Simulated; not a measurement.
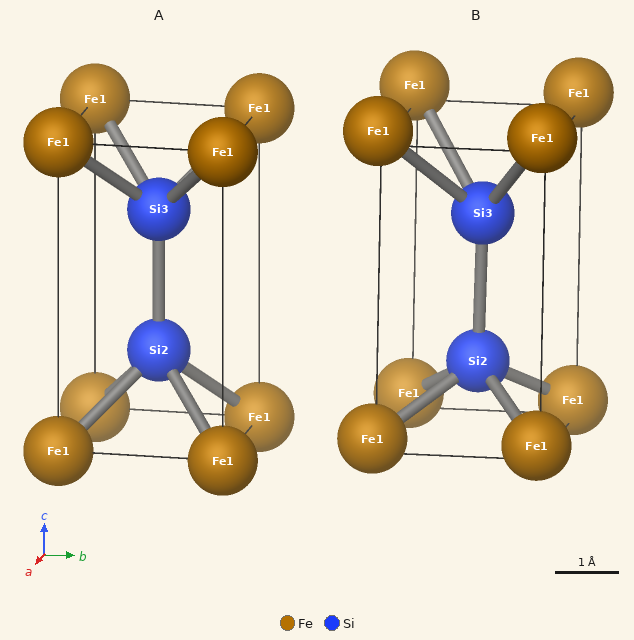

Two geometries of crystalline FeSi₂ (built on the FeSi2-type type): one is the relaxed structure, the other was perturbed away from it. Style: ball-and-stick. Shown: the cell of the calculation, slightly off an axis.

Method: DFT PBE, scalar-relativistic, plane waves, PAW. Set-up: plane-wave cutoff 420 eV; k-point mesh 12 × 12 × 8; occupations gaussian; smearing width 0.05 eV; collinear spin.

Which one is perturbed?

Structure B is the perturbed one. The cell is strained by +1.7 % roughly along [3 −1 −1], +1.4 % along [2 3 1], −2.1 % along [1 −3 2] (volume +1.0 %) and atoms are displaced by up to 0.25 Å (root mean square over those that move 0.20 Å) relative to the cell: Fe1 0.25 Å along [1 −1 3], Si2 0.21 Å along [−1 0 −2]. No relaxation follows. The energy rises by 445 meV per atom. Pressure: 0.0 GPa before, 15.1 GPa after. The principal stresses (compression positive) are 29.4 GPa along [2 −2 1], 13.0 GPa roughly along [1 1 0], 2.9 GPa roughly along [2 −1 −2]. The largest forces, 6.1 eV/Å, act on Fe1 and Si2; on Si2 it points along [2 −1 3]. The forces mostly point back along the displacements (cosine −0.95). Both are metals. Some distances before and after: Fe–Si 2.369 → 2.007 to 2.584 Å, Si–Si 2.341 → 2.487 Å. The space group (tolerance 0.01 Å) goes from P4/mmm (No. 123) to P1 (No. 1).

Wall time of the runs with 3 atoms in the input: PBE cell relaxation, 22 s; PBE single point, 1.8 min. They ran on 4 threads of Arm Neoverse V1. Launch command: `dft run input.yaml --threads 4 --pin off --max-ram 7168MiB --backend cpu --events-out ev --progress --plain --runs-dir out`. Each time covers all that its run computed. The hosts were shared, and the program was a development build.
